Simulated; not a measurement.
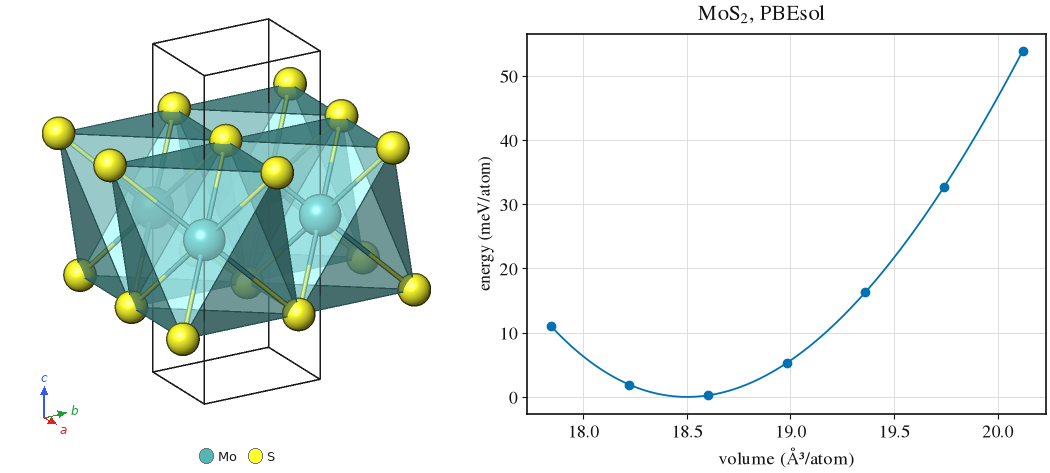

The figure shows the energy against volume for MoS₂, space group P-3m1 (No. 164). The conventional cell is drawn beside the plot.

Structure:
```cif
data_structure
_symmetry_space_group_name_H-M 'P 1'
_symmetry_Int_Tables_number 1
_cell_length_a 3.2275
_cell_length_b 3.2275
_cell_length_c 6.3125
_cell_angle_alpha 90.000
_cell_angle_beta 90.000
_cell_angle_gamma 120.000
_cell_volume 56.94
loop_
_atom_site_label
_atom_site_type_symbol
_atom_site_fract_x
_atom_site_fract_y
_atom_site_fract_z
_atom_site_occupancy
Mo1 Mo 0.00000 0.00000 0.50000 1
S1 S 0.66667 0.33333 0.74468 1
S2 S 0.33333 0.66667 0.25532 1
```

Computed with an electronic-structure code: all-electron LAPW DFT, no spin polarisation; energies at scaled volumes of the given cell, shape and fractions fixed, counted from the fit's minimum, third-order Birch-Murnaghan fit. Level: PBEsol.

k mesh 9×9×4; occupations Fermi–Dirac; smearing width 0.05 eV; potentials all electron LAPW, scalar relativistic; program settings basis error eV/atom 0.002.

This calculation gives: equilibrium volume 18.50 Å³/atom and bulk modulus 142 GPa.

Now the level changes from PBEsol to LDA. How do these quantities change?

The equilibrium volume falls from 18.50 to 18.17 Å³/atom (−1.8 %) and the bulk modulus rises from 142 to 150 GPa (+5.6 %).

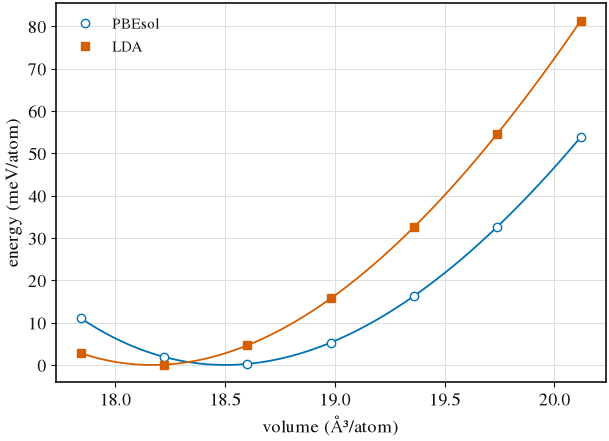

The two results together.

For both, limits of the calculation: the atomic fractions, and in a volume scan the shape, are frozen while scaling, which makes layered, chain and framework solids too stiff.

V0 and the bulk modulus come from third-order Birch–Murnaghan fits.

Wall times with 3 atoms in the input: LDA equation of state, 55 s on 2 threads of Arm Neoverse V2; PBEsol equation of state, 64 s on 2 threads of Arm Neoverse V1. This isn't a like-for-like benchmark. The hosts were shared, so the times are rough. The program was a development build.
